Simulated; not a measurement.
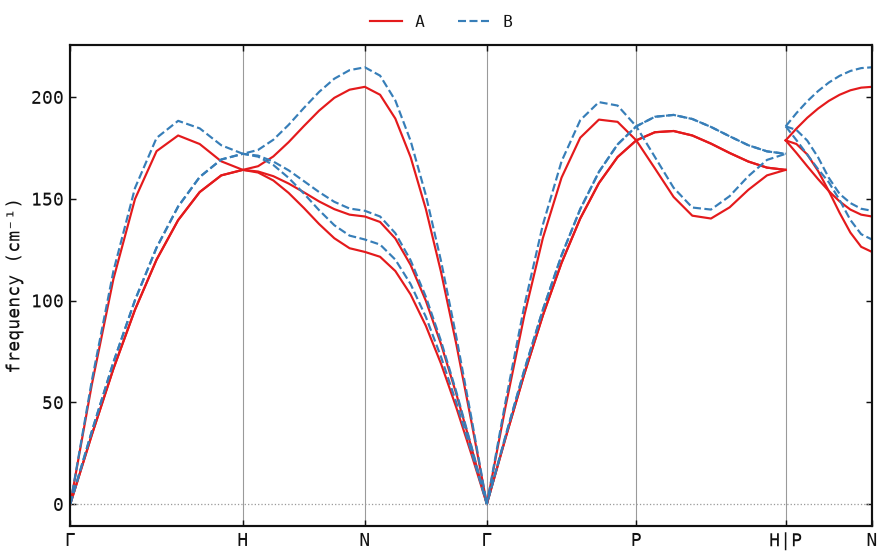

The figure compares two calculations of the phonon dispersion along Γ–H–N–Γ–P–H|P–N. The first is for W, space group Im-3m (No. 229).

Starting cell:
```
CELL_PARAMETERS angstrom
-1.59189 1.59189 1.59189
1.59189 -1.59189 1.59189
1.59189 1.59189 -1.59189
ATOMIC_POSITIONS crystal
W 0.00000 0.00000 0.00000
```

Computed with an electronic-structure code: harmonic phonon frequencies at points of high symmetry, interpolated from the force constants of a q mesh with the long-range term in polar insulators, imaginary frequencies are negative; plane waves with PAW datasets, Γ-centred k mesh. Level: PBE, no spin polarisation.

- wave cutoff: 420 eV
- k mesh: 20×20×20
- occupations: Fermi–Dirac
- smearing width: 0.15 eV
- pressure: 0 GPa
- phonon method: linear response
- q mesh: 2×2×2

In the second, the cell is expanded by 2.0 % in volume, to 16.46 Å³/atom.

Which of A and B is the second calculation, and what did the change do?

Answer. A. The highest frequency on the path falls from 214.6 to 205.0 cm⁻¹ (−4.5 %) and the lowest frequency at P falls from 185.6 to 178.7 cm⁻¹ (−3.7 %). The shift of the highest frequency on the path amounts to a Grüneisen parameter of 2.31.

For both, limits of the calculation: levels loosely converged; metal sensitive to the k mesh; the branches are interpolated from a coarse 2×2×2 mesh of wave vectors.

Of two timed runs behind this (PBE phonon), the shorter needed 79 s of wall time and the longer 81 s, on one thread of Arm Neoverse V1. Launch command: `dft run input.yaml --threads 1 --pin off --max-ram 3072MiB --backend cpu --events-out ev --progress --plain --runs-dir out`. The hosts were shared, and the program was a development build.
